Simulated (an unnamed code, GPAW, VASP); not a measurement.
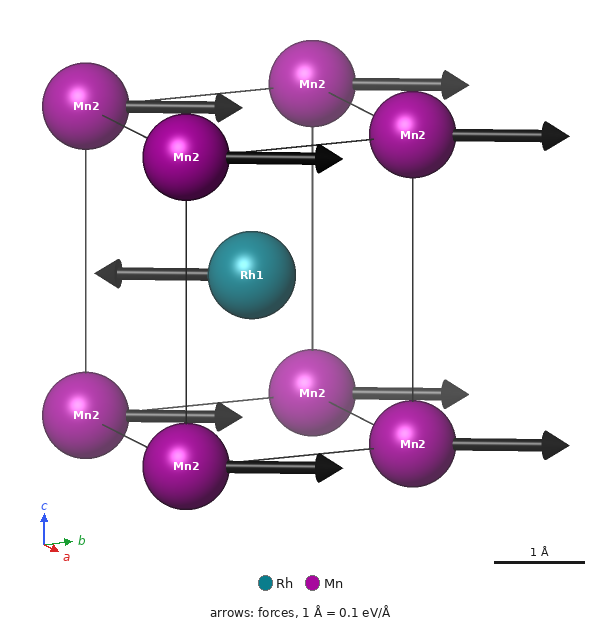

MnRh (2 atoms) with its atoms moved off their places at random, by some hundredths of an ångström. The arrows are the forces from unnamed-code LAPW (all-electron). The parent cell is a structure as deposited in the Crystallography Open Database.

```
Rh Mn
1.0
     2.77893    0.00000    0.00000
     0.00000    2.77893    0.00000
     0.00000    0.00000    3.56000
Rh Mn
1 1
Direct
  0.49701 0.51229 0.50088
  0.98993 0.00367 0.00059
```

The same cell was run in three programs or potential sets. Alike in all runs: functional PBE; k mesh 10 × 10 × 8 on the run's cell of 2 atoms; occupations fermi-dirac, width 0.05 eV; collinear spin, ferromagnetic start; no spin-orbit coupling. The table gives the Cartesian components of the force on Rh1; with the net force removed, that on Mn2 is equal and opposite.

| program | Fx on Rh1 (eV/Å) | Fy on Rh1 (eV/Å) | Fz on Rh1 (eV/Å) |
| --- | --- | --- | --- |
| unnamed-code LAPW (all-electron) | -0.087 | -0.106 | -0.007 |
| GPAW (PAW data 1.2.1) | ? | ? | ? |
| VASP (PBE potentials, release 64 Rh_pv, Mn_pv) | -0.087 | -0.106 | -0.007 |

> Estimate the row of GPAW (PAW data 1.2.1).

(-0.090, -0.109, -0.007) eV/Å on Rh1. The medians of the other rows are -0.087, -0.106, -0.007 eV/Å.

> How well do the programs agree?

The size of the force spans 0.137 to 0.142 eV/Å. Against the median force vectors, the rows deviate by 0.001 eV/Å rms or less as a rule and by 0.004 eV/Å at most. With one functional throughout, the spread comes from potentials, basis sets and numerical settings, or from slightly different magnetic solutions. Deviations count direction as well as size.

Caveat: a cell with one magnetic atom can't hold antiferromagnetic order, which such compounds often take.

Run times:

- unnamed code: 195 s of wall time on 2 threads of an Intel Xeon Platinum 8488C (Sapphire Rapids), started by `dft run input.yaml --threads 2 --pin off --max-ram 6144MiB --backend cpu --events-out ev --progress --plain --runs-dir out`.
- GPAW: on 1 thread of an Arm Neoverse N1, started by `OMP_NUM_THREADS=1 python run.py`.
- VASP: on 1 core of an Intel Xeon Platinum 8488C (Sapphire Rapids), started by `mpirun -np 1 vasp_std > vasp.out`.

Timed once on a shared host, so it is rough. A run may also have computed things that aren't shown. The unnamed code was a development build.
